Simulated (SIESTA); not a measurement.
# A series of single points on PbS

System: PbS (Pm-3m, 2 atoms in the cell).
Method: Kohn-Sham DFT of a periodic cell, PBE, PseudoDojo 0.4 standard, converted to PSML, no spin polarisation (SIESTA 5.4.2).

The 7 runs differ only in the geometry, by an even scaling of the cell at fixed fractional positions. The structure derives from a Materials Project entry.

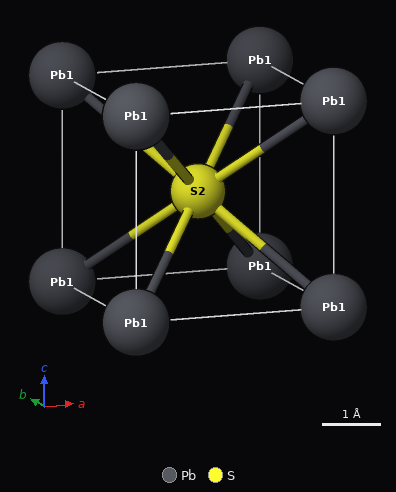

Figure 1. The structure of run 4 (ball-and-stick view of the cell of the calculation, seen slightly off an axis; atoms are numbered from 1 in the order of the input).

**Input of run 4**
```
SystemName                      PbS
SystemLabel                     PbS
NumberOfSpecies                 2
NumberOfAtoms                   2
%block ChemicalSpeciesLabel
  1  82 Pb
  2  16 S
%endblock ChemicalSpeciesLabel

LatticeConstant                 1.0 Ang
%block LatticeVectors
     3.6536590000     0.0000000000     0.0000000000
     0.0000000000     3.6536590000     0.0000000000
     0.0000000000     0.0000000000     3.6536590000
%endblock LatticeVectors
AtomicCoordinatesFormat         Ang
%block AtomicCoordinatesAndAtomicSpecies
     0.0000000000     0.0000000000     0.0000000000  1
     1.8268295000     1.8268295000     1.8268295000  2
%endblock AtomicCoordinatesAndAtomicSpecies

%block kgrid.MonkhorstPack
    7   0   0  0.0
    0   7   0  0.0
    0   0   7  0.0
%endblock kgrid.MonkhorstPack
XC.Functional                   GGA
XC.Authors                      PBE
PAO.BasisSize                   DZP
PAO.EnergyShift                 0.002 Ry
Mesh.Cutoff                     500 Ry
OccupationFunction              FD
ElectronicTemperature           0.05 eV
MaxSCFIterations                120
SCF.MustConverge                false
SCF.Mixer.Method                Pulay
SCF.Mixer.Weight                0.25
SCF.Mixer.History               8
SCF.DM.Tolerance                5.0e-05
SCF.H.Tolerance                 1.0e-03 eV
WriteForces                     true
Charge.Mulliken                 end
Charge.Hirshfeld                end
Charge.Voronoi                  end
SaveRho                         true
SaveElectrostaticPotential      true
```

Command:
```bash
siesta PbS.fdf > PbS.out 2>&1
```

Lattice vectors (Å) and fractional positions of run 4:
```
   3.653659    0.000000    0.000000
   0.000000    3.653659    0.000000
   0.000000    0.000000    3.653659
Pb  0.000000  0.000000  0.000000
S   0.500000  0.500000  0.500000
```

Run 6 has the same physical settings and fractional positions; its lattice vectors (Å) are:
```
   3.701739    0.000000    0.000000
   0.000000    3.701739    0.000000
   0.000000    0.000000    3.701739
```

**Results, with one run withheld**

| run | volume per atom (Å³) | free energy per atom, from the lowest run given (meV) | pressure (GPa) | gap on the mesh (eV) |
| --- | --- | --- | --- | --- |
| 1 | 22.924 | 24.17 | 4.62 | 0.00 |
| 2 | 23.411 | 12.43 | 3.16 | 0.00 |
| 3 | 23.899 | 4.70 | 1.94 | 0.00 |
| 4 | 24.387 | 0.58 | 0.77 | 0.08 |
| 5 | 24.874 | 0.00 | −0.35 | 0.12 |
| 6 | 25.362 | ? | ? | ? |
| 7 | 25.850 | 8.15 | −2.29 | 0.20 |

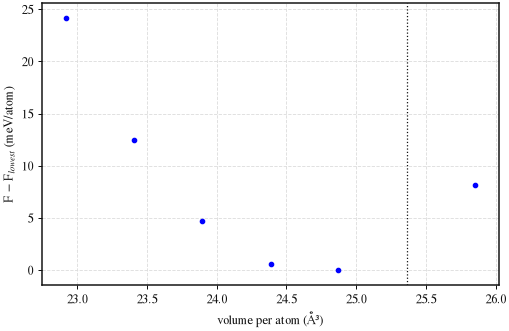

Figure 2. Free energy per atom of the runs given; the dotted line marks run 6.

Fit the runs given and predict run 6.

A cubic polynomial in V^(−2/3) (the Birch–Murnaghan form), fitted to the 6 runs given, misses them by at most 0.03 meV per atom. With x = V^(−2/3) − 0.11955 Å⁻², it reads F = 1.8019 + 2298.6 x + 6.6241e+05 x² − 3.903e+06 x³ (meV per atom). At run 6 it gives 2.58 meV per atom, and the run itself gives 2.58. The slope of the fit gives a pressure −dF/dV of −1.35 GPa there, and the run prints −1.33 GPa. The fit has its minimum at 24.720 Å³ per atom, where V d²F/dV² gives 54.6 GPa: the bulk modulus at this level, since symmetry fixes the shape and the positions. The gap on the mesh lies between 0.00 eV (run 1) and 0.20 eV (run 7); run 6 has 0.16 eV. These are gaps of this functional on this mesh, which can miss the band edges; they aren't the measured gap.

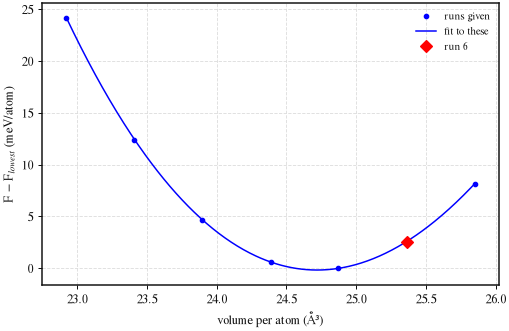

Figure 3. The fit and the withheld run.

**Some lines of the output (run 6)**
```
[...]
outcell: Cell volume (Ang**3)        :     50.7245
stepf: Fermi-Dirac step function
siesta: Etot    =     -2214.535760
siesta: FreeEng =     -2214.535760
        iscf     Eharris(eV)        E_KS(eV)     FreeEng(eV)     dDmax    Ef(eV) dHmax(eV)
siesta: E_KS(eV) =            -2215.7550
siesta: E_KS - E_eggbox =     -2215.7550
siesta: Etot    =     -2215.754972
siesta: FreeEng =     -2215.760834
siesta:         Fermi =      -5.143944
siesta: Cell volume =         50.724453 Ang**3
    Orbital volume contribution        =           2.426537 eV
```

Notes: Points of doubt noted for this run: mulliken charges mean little with such far-reaching orbitals. Spin–orbit coupling is left out, which matters for Pb. With a small basis of atomic orbitals these values can differ much from converged plane-wave results.

Time and hardware: 7 timed runs behind this (PBE single point; inputs of 2 atoms) needed 25 to 33 s of wall time each (median 31 s), on one thread of Arm Neoverse V2. The hosts were shared, so the times are rough.
